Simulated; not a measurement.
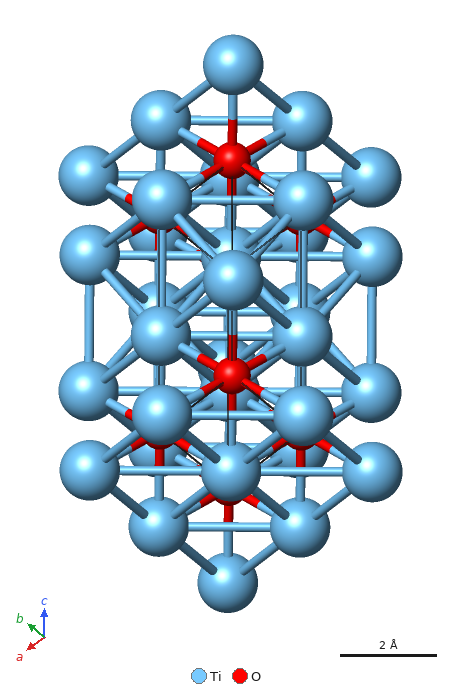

This ball-and-stick model is shown from a general direction. Atoms at the boundary of the conventional unit cell (the box) are drawn once for each face, edge or corner they touch. Neighbours across the faces are drawn wherever a bond reaches them.

Ti$_{2}$O, space group P-3m1 (No. 164), a = 2.97 Å, b = 2.97 Å, c = 5.08 Å, α = 90.00°, β = 90.00°, γ = 120.00°.

Calculation details: unnamed code, DFT r2SCAN+U, scalar-relativistic, plane waves, PAW; a cutoff energy of 500 eV, Brillouin-zone sampling on an 18×18×10 mesh, Gaussian smearing of 0.15 eV, U_eff = 4.00 eV on Ti d, no spin polarisation.

> What is the band gap, if any?

No gap: in this calculation bands cross the Fermi level.

> State the hydrostatic pressure.

The computed pressure is -6.4 GPa (stretched: it would shrink). The stress isn't hydrostatic: its largest component is 12.3 GPa in size.

The initial geometry was a structure as deposited in the Crystallography Open Database. The cell was then strained or its atoms displaced on purpose. It went into a calculation with the program.

At this level of theory the run's own cell isn't at rest (stretched, at -6 GPa), so its distances can differ from those at equilibrium, the more so the softer the solid.

The r2SCAN+U single point behind this (3 atoms in its input) needed 11 s of wall time on 2 threads of Intel Xeon 6975P-C (Granite Rapids), with a peak memory of 0.91 GiB. The command was `dft run input.yaml --threads 2 --pin off --max-ram 5120MiB --backend cpu --events-out ev --progress --plain --runs-dir out`. The host was shared with other jobs. The program was a development build.
